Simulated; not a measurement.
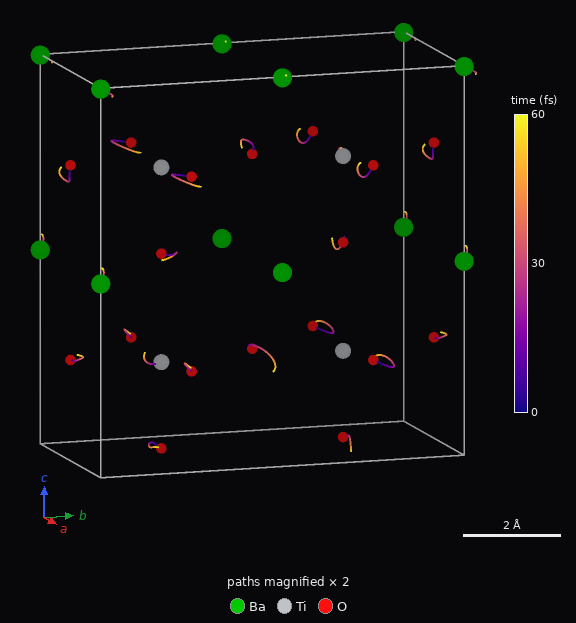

First-principles dynamics of a 20-atom cell of BaTiO3 (built on the measured structure type), 60 fs long. Lines trace each atom's path, coloured by time; spheres stand at the starting positions. The excursions are magnified 2 times. Seen slightly off an axis in the simulation cell.

These are results of an electronic-structure code, DFT, r2SCAN, plane waves, PAW, not measurements. Settings: plane-wave cutoff 500 eV; k-point mesh 4 × 2 × 2; Fermi-Dirac smearing 0.086 eV; constant energy (NVE); velocities drawn for 1000 K; time step 1.5 fs.

Q: Describe the motion.

A: Root-mean-square distances from the starting positions over the second half, with the common drift of all atoms taken out: O 0.18 Å, Ba 0.18 Å, Ti 0.16 Å. The run lasts only 60 fs, too short to tell vibration from diffusion.

Cost: 5.5 min on 4 threads of Arm Neoverse V2 (shared host), peak memory 1.5 GiB.
